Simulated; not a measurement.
Given this structure:

```
Te Mo
1.0
     3.49695    0.00000    0.00000
    -1.74847    3.02845    0.00000
     0.00000    0.00000   13.68529
Te Mo
4 2
Direct
  0.33333 0.66667 0.61721
  0.66667 0.33333 0.11721
  0.33333 0.66667 0.88279
  0.66667 0.33333 0.38279
  0.33333 0.66667 0.25000
  0.66667 0.33333 0.75000
```

Say what kind of structure these coordinates give.

Answer. The solid is Te2Mo. It takes space group P6_3/mmc (No. 194) on a primitive hexagonal lattice. The structure is of the kind named 2H molybdenite (MoS₂) type. With Z = 2, the cell contains 4 Te, 2 Mo. Around each Te lie three Mo in a trigonal pyramidal arrangement at 2.72 Å. Around each Mo lie six Te in a trigonal prismatic arrangement at 2.72 Å. The contacts within bonding distance build Te2Mo layers parallel to (001).

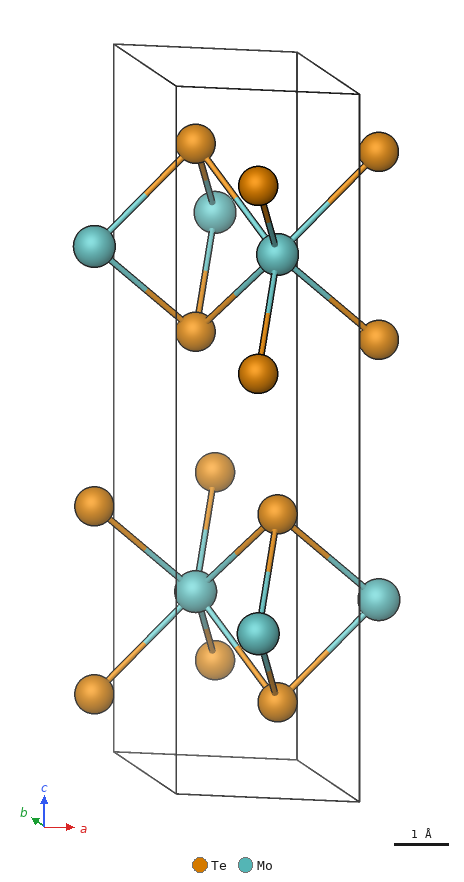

An orthographic ball-and-stick view of the structure, slightly off an axis. The wireframe shows the conventional unit cell. Periodic images bonded to atoms of the box are shown as well. Colours: tellurium orange, molybdenum teal.

Provenance: a structure based on an entry of the Crystallography Open Database. Atoms and cell were optimised with DFT PBE+D3(BJ), scalar-relativistic, plane waves, PAW.

Cost: the PBE+D3(BJ) cell relaxation behind this (6 atoms in its input) needed 15 s of wall time on 2 threads of Intel Xeon Platinum 8488C (Sapphire Rapids), with a peak memory of 0.55 GiB. Launch command: `dft run input.yaml --threads 2 --pin off --max-ram 5120MiB --backend cpu --events-out ev --progress --plain --runs-dir out`. The host was shared with other jobs. The program was a development build.
